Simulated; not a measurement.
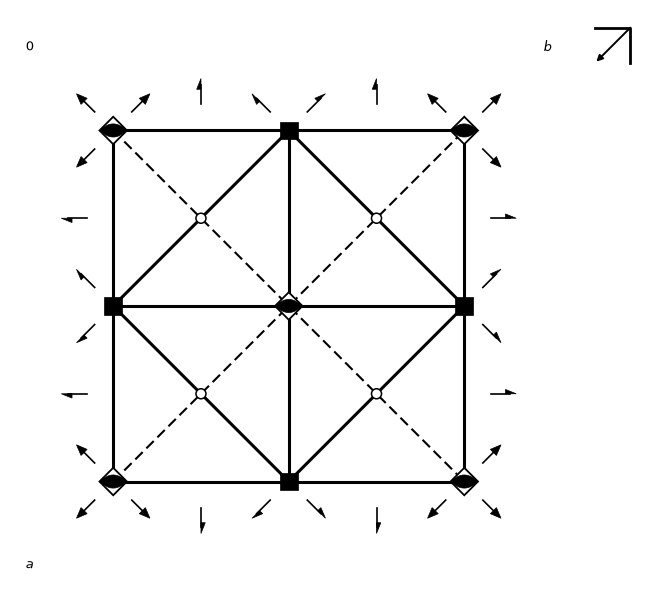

Symmetry elements of a space group, projected down c, computed from the operations of a computed or model structure of composition FeSe.

Symbols follow the International Tables: origin at the upper left, the third axis towards the viewer; heavy, dashed, dotted, dash-dotted and dash-dot-dot lines are mirror, in-plane glide, out-of-plane glide, diagonal (n; with arrows d) and double (e) glide planes seen edge on; arrows at the rim are 2 (full head) and 2₁ (half head) axes in the plane; the corner sign is a plane parallel to the page; fractions are heights. Handed screw axes carry their printed symbol instead of tails.

### Give the Hermann–Mauguin symbol and number.

No. 129, P4/nmm, origin choice 1; primitive tetragonal, point group 4/mmm, 16 general positions a cell.

### List the elements shown.

−4 axes along c at (0, 0; inversion point at height 0), (1/2, 1/2; inversion point at height 0); 4 axes along c at (0, 1/2), (1/2, 0); inversion centres at (1/4, 1/4), (1/4, 3/4), (3/4, 1/4), (3/4, 3/4); in-plane glide planes holding c and [1 1 0] or [−1 1 0]; mirror planes holding c and [1 1 0] or [−1 1 0]; mirror planes normal to a, at x = 0, 1/2; mirror planes normal to b, at y = 0, 1/2; an n glide plane normal to c at height 0; 2 axes along [1 1 0] at height 0; 2 axes along [−1 1 0] at height 0; 2₁ axes along [1 1 0] at height 0; 2₁ axes along [−1 1 0] at height 0; 2₁ axes along a at height 0; 2₁ axes along b at height 0. Heights repeat every half period; positions are (a, b) fractions, modulo 1.

Cost: the PBE+D3(BJ) fixed-volume relaxation behind this (4 atoms in its input) took 87 s of wall time on one thread of Arm Neoverse V1. The command was `dft run input.yaml --threads 1 --pin off --max-ram 2560MiB --backend cpu --events-out ev --progress --plain --runs-dir out`. The host was shared with other jobs. The program was a development build.
